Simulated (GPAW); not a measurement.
System: NaCl (space group Pm-3m).

Calculation (GPAW 26.7.0): PAW DFT in plane waves, on a grid or in atomic orbitals, no spin polarisation; energies at scaled volumes of the given cell, shape and fractions fixed, counted from the fit's minimum, third-order Birch-Murnaghan fit. All runs: no spin polarisation.

k mesh 6×6×6; occupations Fermi–Dirac; smearing width 0.05 eV; potentials GPAW PAW data sets (gpaw data 1.2.1); wave cutoff 800 eV.

Predict the energy against volume, with one curve for each functional. The cases: PBE + D3; r2SCAN; PBE; rSCAN + D4.

The fitted equilibrium volumes, smallest first, are rSCAN + D4 20.377, r2SCAN 20.768, PBE + D3 21.381, PBE 21.601 Å³/atom. The fitted bulk moduli, smallest first, are PBE + D3 23.3, PBE 25.4, r2SCAN 29.5, rSCAN + D4 30.8 GPa.

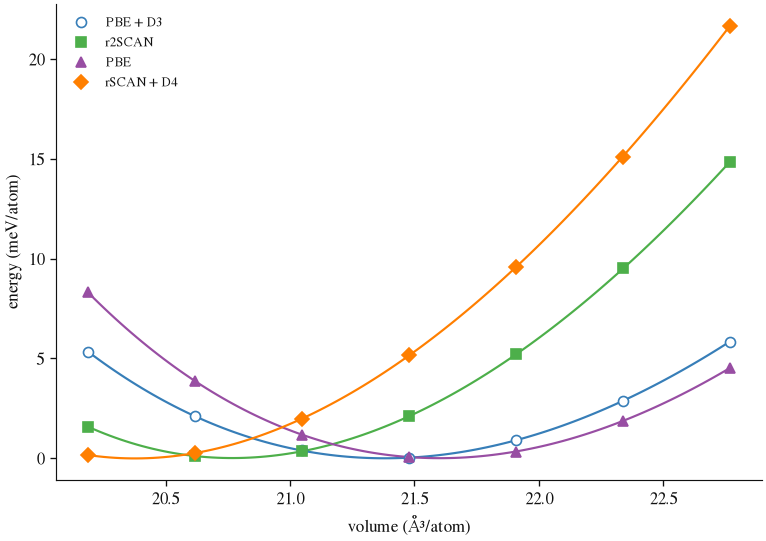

Keep in mind: the fit and the printed pressures may not fully agree, or the minimum may lie near the end of the range (r2SCAN, rSCAN + D4).

Wall times with 2 atoms in the input: PBE+D3 equation of state, 82 s; PBE equation of state, 92 s; r2SCAN equation of state, 5.6 min; rSCAN+D4 equation of state, 5.9 min. They ran on one thread of Arm Neoverse V1. The times give a sense of scale, and aren't a controlled comparison. The hosts were shared, so the times are rough.
